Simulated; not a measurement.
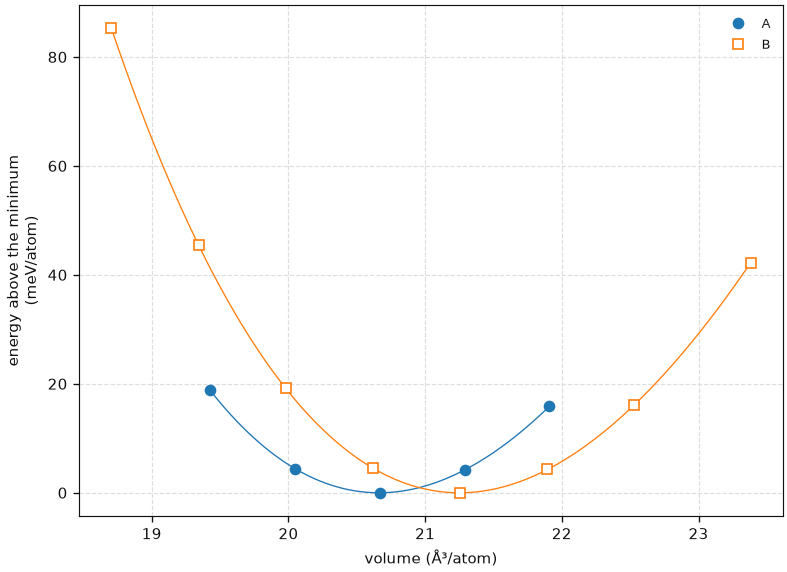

The figure compares two calculations of the energy above the minimum against volume, each curve from its own zero. The first is for Sc₂Al, space group P6_3/mmc (No. 194).

The cell holds 6 atoms.

How it was computed, with an electronic-structure code: third-order Birch-Murnaghan fit to density functional energies at scaled volumes of the given relaxed cell, shape and atoms relaxed at each volume (as far as symmetry leaves them free); energies count from the fitted minimum; plane waves with PAW datasets, Γ-centred k mesh. Level: r2SCAN, no spin polarisation.

- wave cutoff: 500 eV
- k mesh: 12×12×6
- occupations: Gaussian
- smearing width: 0.1 eV

In the second, the level changes from r2SCAN to PBEsol. The second calculation uses wave cutoff 420.0 eV.

> Which of A and B is the second calculation, and what did the change do?

A. The equilibrium volume falls from 21.25 to 20.66 Å³/atom (−2.8 %) and the bulk modulus hardly changes (73.5 and 74.1 GPa).

V0 and the bulk modulus come from third-order Birch–Murnaghan fits.

Cost: 13 of the runs behind this (inputs of 6 atoms) took 32 s to 1.9 min of wall time each (median 57 s), on one thread of various Intel Xeon processors. Of these: PBEsol fixed-volume relaxation (4 runs), 37 to 61 s each; PBEsol cell relaxation, 85 s. This isn't a like-for-like benchmark. The hosts were shared, and the program was a development build.
